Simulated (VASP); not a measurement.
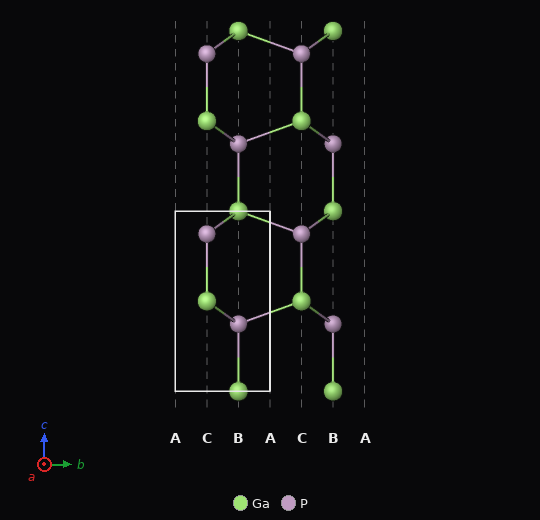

Projection along an edge of the hexagonal mesh, stacking direction c upwards. The dashed lines mark the three columns A (0, 0), B (1/3, 2/3) and C (2/3, 1/3). The sequence starts with the first layer at or above the cell's origin.

GaP. Coordinates: the geometry relaxed with VASP Kohn-Sham DFT of a periodic cell, SCAN, VASP PAW PBE potentials, recommended in VASP 6.6.1.

> Give the sequence of layers in one repeat, with element and column.

Ga(B) – P(B) – Ga(C) – P(C) (four layers in 6.34 Å).

> How are the P layers alone stacked?

P layers alone: BC, the hexagonal close-packed type.

> Which positions between or in the P layers do the other atoms fill?

Ga: two tetrahedral sites in each hexagonal cell.

> What short polytype symbol fits?

Polytype symbol 2H, the symbol of a tetrahedral polytype (number of double layers in the repeat and lattice).

Heights of the layers:

```csv
layer,atoms (column),height (Å),to next (Å)
1,Ga(B),0.00,2.37
2,P(B),2.37,0.80
3,Ga(C),3.17,2.37
4,P(C),5.54,0.80
```

Cost: the SCAN cell relaxation behind this (4 atoms in its input) took 17 min of wall time on one MPI rank of AMD EPYC 7R43 (Zen 3). Launch command: `mpirun -np 1 vasp_std > vasp.out`. The host was shared, so the time is rough.
